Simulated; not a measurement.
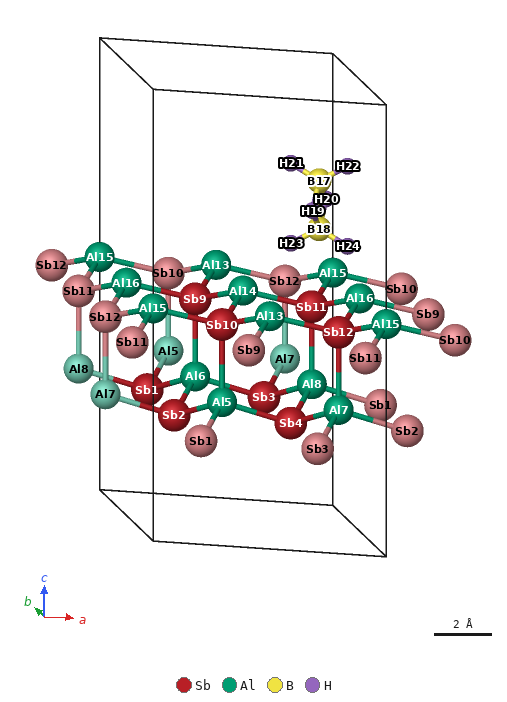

**Figure 1.** The starting structure (ball-and-stick view of the cell of the calculation, with the vacuum cut short, seen slightly off an axis; neighbours outside the cell are drawn fainter; atoms are numbered from 1 in the order of the input). An atom can appear more than once, as a periodic image.

## Al4Sb4BH3: geometry relaxation (part 1 of 5)

- system: Al4Sb4BH3 (slab, 24 atoms in the cell)
- method: DFT PBE+D3(BJ), scalar-relativistic, plane waves, PAW, no spin polarisation

The structure derives from an entry of the Crystallography Open Database. The input holds or restrains some coordinates. Forces given for the steps count only the free coordinates. It belongs to a series of runs on one base structure; here: 1 B2H6 a cell, upright, over a hollow Al-Sb site. Figures and captions count atoms from 1; the log counts them from 0 in places.

### Input
```yaml
crystal:
  lattice:
    - [8.6961437614, 0.0, 0.0]
    - [-4.3480718807, 7.5310814123, 0.0]
    - [0.0, 0.0, 25.3577322803]
  atoms:
    - { symbol: Sb, position: [0.1666666667, 0.8333333333, 0.3154856243] }
    - { symbol: Sb, position: [0.1666666667, 0.3333333333, 0.3154856243] }
    - { symbol: Sb, position: [0.6666666667, 0.8333333333, 0.3154856243] }
    - { symbol: Sb, position: [0.6666666667, 0.3333333333, 0.3154856243] }
    - { symbol: Al, position: [0.3333333333, 0.1666666667, 0.3504866428] }
    - { symbol: Al, position: [0.3333333333, 0.6666666667, 0.3504866428] }
    - { symbol: Al, position: [0.8333333333, 0.1666666667, 0.3504866428] }
    - { symbol: Al, position: [0.8333333333, 0.6666666667, 0.3504866428] }
    - { symbol: Sb, position: [0.3333333333, 0.6666666667, 0.4620703266] }
    - { symbol: Sb, position: [0.3333333333, 0.1666666667, 0.4620703266] }
    - { symbol: Sb, position: [0.8333333333, 0.6666666667, 0.4620703266] }
    - { symbol: Sb, position: [0.8333333333, 0.1666666667, 0.4620703266] }
    - { symbol: Al, position: [0.5, 0.0, 0.4900634039] }
    - { symbol: Al, position: [0.5, 0.5, 0.4900634039] }
    - { symbol: Al, position: [0.0, 0.0, 0.4900634039] }
    - { symbol: Al, position: [0.0, 0.5, 0.4900634039] }
    - { symbol: B, position: [0.790259421, 0.3417717263, 0.6663409965] }
    - { symbol: B, position: [0.790259421, 0.3417717263, 0.5969341592] }
    - { symbol: H, position: [0.7322004797, 0.2118935012, 0.6316375778] }
    - { symbol: H, position: [0.8483113619, 0.4716562227, 0.6316375778] }
    - { symbol: H, position: [0.6666666667, 0.3333333333, 0.6892137043] }
    - { symbol: H, position: [0.9138451749, 0.3502163906, 0.6892137043] }
    - { symbol: H, position: [0.6666666667, 0.3333333333, 0.5740614514] }
    - { symbol: H, position: [0.9138451749, 0.3502163906, 0.5740614514] }
basis:
  ecutwfc: 420
kpoints:
  mp_grid: { grid: [2, 2, 1] }
hamiltonian:
  xc: pbe
  dispersion: d3bj
scf:
  occupations: { method: gaussian, width: 0.05 }
output:
  forces: true
  eigenvalues: true
  write_density: true
  write_potential: true
  elf: true
  volumetric_format: npy
relax:
  adjacent_minimum: "off"
  f_tol: 0.04
  max_steps: 100
  constraints: [{ sites: [0, 1, 2, 3, 4, 5, 6, 7] }]
efield:
  axis: 3
  dipole_correction: true
  ramp_width: 0.04
```

Run on 4 threads of AMD EPYC (Zen 4), 16 GiB of memory available, shared host.

Command:
```bash
dft run input.yaml --threads 4 --pin off --max-ram 12288MiB --backend cpu --events-out ev --progress --plain --runs-dir out
```

### What the program printed
```
Engine: dft, x86_64-unknown-linux-gnu
Pseudopotentials: kind: paw
Pseudopotential: Sb, paw, valence charge 15, recommended cutoff 420 eV (normal), Sb.paw
Pseudopotential: Al, paw, valence charge 3, recommended cutoff 420 eV (normal), Al.paw
Pseudopotential: B, paw, valence charge 3, recommended cutoff 420 eV (normal), B.paw
Pseudopotential: H, paw, valence charge 1, recommended cutoff 420 eV (normal), H.paw
Functional definition: PBE
  parameter kappa = 0.804
  parameter beta = 0.06672455060314922
  exchange = pbe_x(kappa = kappa, mu = beta*pi^2/3)
  correlation = pbe_c(beta = beta)
Crystal: 24 atoms, lattice volume = 1660.713 Å³
Basis set: ecut = 420 eV, 32515 PW (Γ), exchange–correlation on 120×120×360 points (8 copies of the dense FFT grid, shifted against one another)
Bands: 102, of which v1, the nominal top of the filled ones, is band 78 counted from 1 (77 counted from 0)
Symmetry: 1 space group operations
Space group: P1 (ITA 1), of the structure as read, at distance tolerance 1.2e-4 Å
k-points: 4
Non-local potential: Sb, projectors of the file, l = 0: 2, l = 1: 2, l = 2: 2, l = 3: 2
Non-local potential: Al, projectors of the file, l = 0: 2, l = 1: 2, l = 2: 1
Non-local potential: B, projectors of the file, l = 0: 2, l = 1: 2, l = 2: 1
Non-local potential: H, projectors of the file, l = 0: 2, l = 1: 1
PAW form: soft (Blöchl's): semilocal exchange-correlation on the pseudo side does not see the compensation charge
PAW one-centre angular grid: Sb, 590 points (default); XC on 64 Gauss nodes
PAW one-centre angular grid: Al, 110 points (default); XC on 64 Gauss nodes
PAW one-centre angular grid: B, 110 points (default); XC on 64 Gauss nodes
PAW one-centre angular grid: H, 110 points (default); XC on 64 Gauss nodes
Initial density: superposition of atomic densities (neutral atoms: chi_scale 0, normalization atom), corrected by the library's trained network
Initial wavefunctions: pseudopotential atomic-orbital guess
Functional: x = pbe(κ = 0.804, μ = 0.2195149727645171), c = pbe(β = 0.06672455060314922)
SCF iter   1: F=—  HF=-56583.310227 eV  |F-HF|=—  |Δ(HF+E_count)|=         —  Δρ=2.90e-3  dr2=3.66e0  ethr=1.77e-3  p=0.281 e·Å  D=3.06e-2 V/Å  ΔV_dip=-0.78 eV  dr2_dipole=1.39e0  V_vac-E_F(+/−)=4.31/5.08 eV  ⟨swp⟩=9.2  Hψ=1948  notcnv=0  defer=31
efield: sawtooth ramp at fractional position 0.9823 (placed from the atoms, in the widest stretch of the axis that holds none; the zero of the levels goes with the place), width 0.0400; the density the first Hamiltonian is built on has a dipole p = 0.281 e·Å; the dipole correction subtracts the counter field D = 3.06e-2 V/Å, which shifts the + side's vacuum level by -0.78 eV against the − side's; the planar-averaged density in the ramp window peaks in size at 4.2e-5 e/Å³
preconditioner: auto → Resta (q_TF=auto, 1.839 Å⁻¹)  ε∞=2.1  [insulator: Δε(μ)=0.685 eV  Ē_g=7.570 eV  σ=0.050 eV  W_gap=1.00  n_scr=188 (ndim 8)  ℏωp=7.9 eV  f_vac=0.618  D(μ)=0.00/eV (n_scr^D=0)  ε∞_Penn≈2.1  vacuum switching on, ρ_ref=4.2e-3 e/Å³]
SCF iter   2: F=—  HF=-56588.299719 eV  |F-HF|=—  |Δ(HF+E_count)|=    4.99e0  Δρ=1.86e-2  dr2=1.38e2  ethr=1.77e-3  p=1.551 e·Å  D=1.69e-1 V/Å  ΔV_dip=-4.28 eV  dr2_dipole=5.57e1  V_vac-E_F(+/−)=2.08/6.37 eV  ⟨swp⟩=3.5  Hψ=592  notcnv=0  defer=66  recentre
preconditioner: auto → LDOS  [metal: Δε(μ)=0.028 eV  Ē_g=7.096 eV  σ=0.050 eV  W_gap=0.30  n_scr=188 (ndim 8)  ℏωp=7.8 eV  f_vac=0.618  D(μ)=36.97/eV (n_scr^D=226)  β→1.0]
SCF iter   3: F=—  HF=-56583.129773 eV  |F-HF|=—  |Δ(HF+E_count)|=    5.17e0  Δρ=2.29e-3  dr2=2.22e0  ethr=1.77e-3  p=0.354 e·Å  D=3.86e-2 V/Å  ΔV_dip=-0.98 eV  dr2_dipole=8.52e-1  V_vac-E_F(+/−)=4.14/5.12 eV  ⟨swp⟩=3.0  Hψ=570  notcnv=0  defer=35
SCF iter   4: F=—  HF=-56582.954874 eV  |F-HF|=—  |Δ(HF+E_count)|=   1.75e-1  Δρ=1.66e-3  dr2=9.46e-1  ethr=1.42e-3  p=0.496 e·Å  D=5.40e-2 V/Å  ΔV_dip=-1.37 eV  dr2_dipole=3.46e-1  V_vac-E_F(+/−)=3.84/5.21 eV  ⟨swp⟩=1.0  Hψ=472  notcnv=0  defer=49
SCF iter   5: F=—  HF=-56582.851353 eV  |F-HF|=—  |Δ(HF+E_count)|=   1.04e-1  Δρ=1.81e-3  dr2=5.49e-1  ethr=6.07e-4  p=0.724 e·Å  D=7.89e-2 V/Å  ΔV_dip=-2.00 eV  dr2_dipole=1.37e-1  V_vac-E_F(+/−)=3.34/5.34 eV  ⟨swp⟩=2.0  Hψ=413  notcnv=0  defer=66
SCF iter   6: F=—  HF=-56583.287247 eV  |F-HF|=—  |Δ(HF+E_count)|=   4.36e-1  Δρ=5.16e-3  dr2=9.34e0  ethr=3.52e-4  p=1.002 e·Å  D=1.09e-1 V/Å  ΔV_dip=-2.77 eV  dr2_dipole=3.73e0  V_vac-E_F(+/−)=2.78/5.55 eV  ⟨swp⟩=3.2  Hψ=594  notcnv=0  defer=66  recentre
SCF iter   7: F=—  HF=-56582.832388 eV  |F-HF|=—  |Δ(HF+E_count)|=   4.55e-1  Δρ=1.32e-3  dr2=4.15e-1  ethr=3.52e-4  p=0.725 e·Å  D=7.90e-2 V/Å  ΔV_dip=-2.00 eV  dr2_dipole=1.30e-1  V_vac-E_F(+/−)=3.22/5.23 eV  ⟨swp⟩=2.8  Hψ=505  notcnv=0  defer=68
SCF iter   8: F=—  HF=-56582.821867 eV  |F-HF|=—  |Δ(HF+E_count)|=   1.05e-2  Δρ=5.15e-4  dr2=2.53e-2  ethr=2.66e-4  p=0.666 e·Å  D=7.26e-2 V/Å  ΔV_dip=-1.84 eV  dr2_dipole=7.83e-3  V_vac-E_F(+/−)=3.29/5.14 eV  ⟨swp⟩=1.2  Hψ=374  notcnv=0  defer=68
SCF iter   9: F=—  HF=-56582.871280 eV  |F-HF|=—  |Δ(HF+E_count)|=   4.94e-2  Δρ=2.56e-3  dr2=2.18e0  ethr=1.62e-5  p=0.761 e·Å  D=8.30e-2 V/Å  ΔV_dip=-2.10 eV  dr2_dipole=7.68e-1  V_vac-E_F(+/−)=3.07/5.18 eV  ⟨swp⟩=2.0  Hψ=515  notcnv=0  defer=68
SCF iter  10: F=—  HF=-56582.827176 eV  |F-HF|=—  |Δ(HF+E_count)|=   4.41e-2  Δρ=6.14e-4  dr2=1.04e-1  ethr=1.62e-5  p=0.645 e·Å  D=7.02e-2 V/Å  ΔV_dip=-1.78 eV  dr2_dipole=3.90e-2  V_vac-E_F(+/−)=3.34/5.13 eV  ⟨swp⟩=2.2  Hψ=613  notcnv=0  defer=66
SCF iter  11: F=—  HF=-56582.821916 eV  |F-HF|=—  |Δ(HF+E_count)|=   5.26e-3  Δρ=3.53e-4  dr2=3.15e-2  ethr=1.62e-5  p=0.664 e·Å  D=7.23e-2 V/Å  ΔV_dip=-1.83 eV  dr2_dipole=1.19e-2  V_vac-E_F(+/−)=3.29/5.12 eV  ⟨swp⟩=1.0  Hψ=342  notcnv=0  defer=66
SCF iter  12: F=—  HF=-56582.821168 eV  |F-HF|=—  |Δ(HF+E_count)|=   7.48e-4  Δρ=2.93e-4  dr2=2.47e-2  ethr=1.62e-5  p=0.669 e·Å  D=7.29e-2 V/Å  ΔV_dip=-1.85 eV  dr2_dipole=9.45e-3  V_vac-E_F(+/−)=3.27/5.12 eV  ⟨swp⟩=1.0  Hψ=357  notcnv=0  defer=66
SCF iter  13: F=—  HF=-56582.819867 eV  |F-HF|=—  |Δ(HF+E_count)|=   1.30e-3  Δρ=1.10e-4  dr2=1.85e-3  ethr=1.58e-5  p=0.687 e·Å  D=7.48e-2 V/Å  ΔV_dip=-1.90 eV  dr2_dipole=3.25e-4  V_vac-E_F(+/−)=3.23/5.12 eV  ⟨swp⟩=1.0  Hψ=342  notcnv=0  defer=66
SCF iter  14: F=—  HF=-56582.819818 eV  |F-HF|=—  |Δ(HF+E_count)|=   4.84e-5  Δρ=8.48e-5  dr2=1.87e-3  ethr=1.19e-6  p=0.693 e·Å  D=7.55e-2 V/Å  ΔV_dip=-1.91 eV  dr2_dipole=6.18e-4  V_vac-E_F(+/−)=3.21/5.13 eV  ⟨swp⟩=1.8  Hψ=345  notcnv=0  defer=66
SCF iter  15: F=-56582.819728 eV  HF=-56582.819763 eV  |F-HF|=3.48e-5  |Δ(HF+E_count)|=   5.52e-5  Δρ=1.67e-5  dr2=3.05e-5  ethr=2.56e-8  p=0.690 e·Å  D=7.52e-2 V/Å  ΔV_dip=-1.91 eV  dr2_dipole=1.06e-5  V_vac-E_F(+/−)=3.22/5.13 eV  ⟨swp⟩=26.5  Hψ=4823  notcnv=0
SCF 1 converged in 15 iterations: F = -56582.819728 eV  dr2 = 3.05e-5
  greatest PAW one-centre occupation: 0.995 electrons in one spin orbital (limit 2), on the Sb atom at site 0 (counted from 0), in its partial waves of l = 2
relax step   1: F+E_penalty+E_count = -56582.81972829 eV  Δ(F+E_penalty+E_count) = +0.000e0 eV  max|allowed force component| = 3.554e-1 eV/Å  Δτ_max = 0.0000 Å  (15 SCF iters, dr2 threshold 4.00e-5 eV, accepted)
Initial density: handed on by an earlier stage of this run
Initial wavefunctions: those handed on with the density
iter 1 solved again at ethr=3.73e-4 eV; its pass at ethr=3.10e-3 eV (dr2=5.83e-1 eV) is discarded
SCF iter   1: F=—  HF=-56582.965946 eV  |F-HF|=—  |Δ(HF+E_count)|=         —  Δρ=7.29e-3  dr2=6.10e-1  ethr=3.73e-4  p=0.690 e·Å  D=7.52e-2 V/Å  ΔV_dip=-1.91 eV  dr2_dipole=1.11e-2  V_vac-E_F(+/−)=3.24/5.15 eV  ⟨swp⟩=1.0  Hψ=1407  notcnv=0  defer=66
efield: sawtooth ramp at fractional position 0.9823 (handed on by an earlier solve), width 0.0400; the density the first Hamiltonian is built on has a dipole p = 0.690 e·Å; the dipole correction subtracts the counter field D = 7.52e-2 V/Å, which shifts the + side's vacuum level by -1.91 eV against the − side's; the planar-averaged density in the ramp window peaks in size at 3.8e-7 e/Å³
preconditioner: auto → LDOS  [insulator: Δε(μ)=0.085 eV  Ē_g=7.263 eV  σ=0.050 eV  W_gap=0.57  n_scr=188 (ndim 8)  ℏωp=7.8 eV  f_vac=0.618  D(μ)=16.18/eV (n_scr^D=64)  ε∞_Penn≈2.2  β→1.0]
SCF iter   2: F=—  HF=-56582.882247 eV  |F-HF|=—  |Δ(HF+E_count)|=   8.37e-2  Δρ=1.86e-3  dr2=1.11e-1  ethr=3.73e-4  p=0.646 e·Å  D=7.04e-2 V/Å  ΔV_dip=-1.78 eV  dr2_dipole=1.07e-3  V_vac-E_F(+/−)=3.35/5.14 eV  ⟨swp⟩=3.8  Hψ=669  notcnv=0  defer=66
SCF iter   3: F=—  HF=-56582.853526 eV  |F-HF|=—  |Δ(HF+E_count)|=   2.87e-2  Δρ=4.97e-4  dr2=7.81e-3  ethr=7.11e-5  p=0.688 e·Å  D=7.50e-2 V/Å  ΔV_dip=-1.90 eV  dr2_dipole=1.09e-4  V_vac-E_F(+/−)=3.24/5.14 eV  ⟨swp⟩=3.0  Hψ=860  notcnv=0  defer=66
SCF iter   4: F=—  HF=-56582.852941 eV  |F-HF|=—  |Δ(HF+E_count)|=   5.85e-4  Δρ=1.97e-4  dr2=1.93e-3  ethr=5.00e-6  p=0.695 e·Å  D=7.58e-2 V/Å  ΔV_dip=-1.92 eV  dr2_dipole=9.42e-5  V_vac-E_F(+/−)=3.22/5.14 eV  ⟨swp⟩=2.0  Hψ=704  notcnv=0  defer=66
SCF iter   5: F=—  HF=-56582.852806 eV  |F-HF|=—  |Δ(HF+E_count)|=   1.35e-4  Δρ=1.00e-4  dr2=7.57e-4  ethr=1.24e-6  p=0.697 e·Å  D=7.60e-2 V/Å  ΔV_dip=-1.93 eV  dr2_dipole=3.10e-5  V_vac-E_F(+/−)=3.21/5.14 eV  ⟨swp⟩=2.0  Hψ=648  notcnv=0  defer=66
SCF iter   6: F=—  HF=-56582.852757 eV  |F-HF|=—  |Δ(HF+E_count)|=   4.86e-5  Δρ=4.89e-5  dr2=1.33e-4  ethr=4.85e-7  p=0.701 e·Å  D=7.64e-2 V/Å  ΔV_dip=-1.94 eV  dr2_dipole=3.16e-6  V_vac-E_F(+/−)=3.20/5.14 eV  ⟨swp⟩=2.0  Hψ=437  notcnv=0  defer=66
SCF iter   7: F=—  HF=-56582.852757 eV  |F-HF|=—  |Δ(HF+E_count)|=   6.85e-9  Δρ=2.74e-5  dr2=4.45e-5  ethr=8.52e-8  p=0.703 e·Å  D=7.66e-2 V/Å  ΔV_dip=-1.94 eV  dr2_dipole=2.03e-6  V_vac-E_F(+/−)=3.20/5.14 eV  ⟨swp⟩=2.0  Hψ=645  notcnv=0  defer=66
SCF iter   8: F=—  HF=-56582.852755 eV  |F-HF|=—  |Δ(HF+E_count)|=   1.87e-6  Δρ=1.26e-5  dr2=8.61e-6  ethr=2.85e-8  p=0.703 e·Å  D=7.66e-2 V/Å  ΔV_dip=-1.94 eV  dr2_dipole=3.48e-8  V_vac-E_F(+/−)=3.20/5.14 eV  ⟨swp⟩=2.0  Hψ=641  notcnv=0  defer=66
SCF iter   9: F=-56582.852756 eV  HF=-56582.852757 eV  |F-HF|=1.47e-6  |Δ(HF+E_count)|=   1.58e-6  Δρ=6.89e-6  dr2=2.73e-6  ethr=5.06e-9  p=0.703 e·Å  D=7.66e-2 V/Å  ΔV_dip=-1.94 eV  dr2_dipole=2.46e-8  V_vac-E_F(+/−)=3.20/5.14 eV  ⟨swp⟩=23.0  Hψ=4102  notcnv=0
SCF 2 converged in 9 iterations: F = -56582.852756 eV  dr2 = 2.73e-6
  greatest PAW one-centre occupation: 0.995 electrons in one spin orbital (limit 2), on the Sb atom at site 1 (counted from 0), in its partial waves of l = 2
relax step   2: F+E_penalty+E_count = -56582.85275557 eV  Δ(F+E_penalty+E_count) = -3.303e-2 eV  max|allowed force component| = 3.865e-1 eV/Å  Δτ_max = 0.1922 Å  (9 SCF iters, dr2 threshold 7.89e-6 eV, accepted)
[... from here on the SCF iterations and repeated set-up lines of each step are left out, up to the last step ...]
SCF 3 converged in 9 iterations: F = -56582.886352 eV  dr2 = 2.21e-6
relax step   3: F+E_penalty+E_count = -56582.88635152 eV  Δ(F+E_penalty+E_count) = -3.360e-2 eV  max|allowed force component| = 1.506e-1 eV/Å  Δτ_max = 0.0968 Å  (9 SCF iters, dr2 threshold 9.33e-6 eV, accepted)
SCF 4 converged in 10 iterations: F = -56582.917965 eV  dr2 = 1.54e-6
relax step   4: F+E_penalty+E_count = -56582.91796496 eV  Δ(F+E_penalty+E_count) = -3.161e-2 eV  max|allowed force component| = 9.959e-2 eV/Å  Δτ_max = 0.1912 Å  (10 SCF iters, dr2 threshold 3.44e-6 eV, accepted)
SCF 5 converged in 13 iterations: F = -56582.941171 eV  dr2 = 3.82e-8
relax step   5: F+E_penalty+E_count = -56582.94117123 eV  Δ(F+E_penalty+E_count) = -2.321e-2 eV  max|allowed force component| = 1.386e-1 eV/Å  Δτ_max = 0.1950 Å  (13 SCF iters, accepted)
SCF 6 converged in 10 iterations: F = -56582.953329 eV  dr2 = 5.87e-6
relax step   6: F+E_penalty+E_count = -56582.95332902 eV  Δ(F+E_penalty+E_count) = -1.216e-2 eV  max|allowed force component| = 8.141e-2 eV/Å  Δτ_max = 0.1707 Å  (10 SCF iters, dr2 threshold 8.40e-6 eV, accepted)
SCF 7 converged in 9 iterations: F = -56582.959868 eV  dr2 = 1.40e-6
relax step   7: F+E_penalty+E_count = -56582.95986810 eV  Δ(F+E_penalty+E_count) = -6.539e-3 eV  max|allowed force component| = 6.309e-2 eV/Å  Δτ_max = 0.0845 Å  (9 SCF iters, dr2 threshold 2.29e-6 eV, accepted)
SCF 8 converged in 13 iterations: F = -56582.965587 eV  dr2 = 2.52e-8
relax step   8: F+E_penalty+E_count = -56582.96558694 eV  Δ(F+E_penalty+E_count) = -5.719e-3 eV  max|allowed force component| = 7.321e-2 eV/Å  Δτ_max = 0.1540 Å  (13 SCF iters, accepted)
SCF 9 converged in 9 iterations: F = -56582.970693 eV  dr2 = 2.64e-6
relax step   9: F+E_penalty+E_count = -56582.97069335 eV  Δ(F+E_penalty+E_count) = -5.106e-3 eV  max|allowed force component| = 1.292e-1 eV/Å  Δτ_max = 0.1789 Å  (9 SCF iters, dr2 threshold 3.22e-6 eV, accepted)
SCF 10 converged in 7 iterations: F = -56582.974518 eV  dr2 = 1.37e-5
relax step  10: F+E_penalty+E_count = -56582.97451825 eV  Δ(F+E_penalty+E_count) = -3.825e-3 eV  max|allowed force component| = 6.972e-2 eV/Å  Δτ_max = 0.1004 Å  (7 SCF iters, dr2 threshold 1.67e-5 eV, accepted)
SCF 11 converged in 10 iterations: F = -56582.977651 eV  dr2 = 7.34e-8
relax step  11: F+E_penalty+E_count = -56582.97765072 eV  Δ(F+E_penalty+E_count) = -3.132e-3 eV  max|allowed force component| = 6.087e-2 eV/Å  Δτ_max = 0.1299 Å  (10 SCF iters, accepted)
SCF 12 converged in 11 iterations: F = -56582.980525 eV  dr2 = 8.22e-8
relax step  12: F+E_penalty+E_count = -56582.98052499 eV  Δ(F+E_penalty+E_count) = -2.874e-3 eV  max|allowed force component| = 5.113e-2 eV/Å  Δτ_max = 0.1015 Å  (11 SCF iters, accepted)
SCF 13 converged in 10 iterations: F = -56582.984556 eV  dr2 = 6.98e-7
relax step  13: F+E_penalty+E_count = -56582.98455590 eV  Δ(F+E_penalty+E_count) = -4.031e-3 eV  max|allowed force component| = 3.133e-2 eV/Å  Δτ_max = 0.1944 Å  (10 SCF iters, dr2 threshold 1.84e-6 eV, accepted)
SCF 14 converged in 5 iterations: F = -56582.984556 eV  dr2 = 4.89e-8
relax step  14: F+E_penalty+E_count = -56582.98455628 eV  Δ(F+E_penalty+E_count) = -3.797e-7 eV  max|allowed force component| = 3.130e-2 eV/Å  Δτ_max = 0.0000 Å  (5 SCF iters, accepted)
SCF 15 converged in 12 iterations: F = -56582.986579 eV  dr2 = 5.10e-8
relax step  15: F+E_penalty+E_count = -56582.98657936 eV  Δ(F+E_penalty+E_count) = -2.023e-3 eV  max|allowed force component| = 4.269e-2 eV/Å  Δτ_max = 0.1922 Å  (12 SCF iters, accepted)
SCF 16 converged in 7 iterations: F = -56582.987617 eV  dr2 = 1.45e-6
relax step  16: F+E_penalty+E_count = -56582.98761734 eV  Δ(F+E_penalty+E_count) = -1.038e-3 eV  max|allowed force component| = 3.731e-2 eV/Å  Δτ_max = 0.1017 Å  (7 SCF iters, dr2 threshold 1.82e-6 eV, accepted)
SCF 17 converged in 5 iterations: F = -56582.987618 eV  dr2 = 2.64e-8
relax step  17: F+E_penalty+E_count = -56582.98761832 eV  Δ(F+E_penalty+E_count) = -9.810e-7 eV  max|allowed force component| = 3.718e-2 eV/Å  Δτ_max = 0.0000 Å  (5 SCF iters, accepted)
SCF 18 converged in 11 iterations: F = -56582.988657 eV  dr2 = 5.68e-8
relax step  18: F+E_penalty+E_count = -56582.98865697 eV  Δ(F+E_penalty+E_count) = -1.039e-3 eV  max|allowed force component| = 5.313e-2 eV/Å  Δτ_max = 0.1131 Å  (11 SCF iters, accepted)
SCF 19 converged in 6 iterations: F = -56582.989266 eV  dr2 = 1.92e-6
relax step  19: F+E_penalty+E_count = -56582.98926573 eV  Δ(F+E_penalty+E_count) = -6.088e-4 eV  max|allowed force component| = 5.109e-2 eV/Å  Δτ_max = 0.1027 Å  (6 SCF iters, dr2 threshold 2.80e-6 eV, accepted)
SCF 20 converged in 7 iterations: F = -56582.989604 eV  dr2 = 1.10e-6
relax step  20: F+E_penalty+E_count = -56582.98960363 eV  Δ(F+E_penalty+E_count) = -3.379e-4 eV  max|allowed force component| = 3.439e-2 eV/Å  Δτ_max = 0.0676 Å  (7 SCF iters, dr2 threshold 2.41e-6 eV, accepted)
SCF 21 converged in 4 iterations: F = -56582.989604 eV  dr2 = 8.99e-8
relax step  21: F+E_penalty+E_count = -56582.98960435 eV  Δ(F+E_penalty+E_count) = -7.130e-7 eV  max|allowed force component| = 3.442e-2 eV/Å  Δτ_max = 0.0000 Å  (4 SCF iters, accepted)
```

The PBE+D3(BJ) relaxation behind this (24 atoms in its input) took 3.6 min of wall time on 4 threads of AMD EPYC 9R14 (Zen 4). The machine was shared, and the program was a development build.
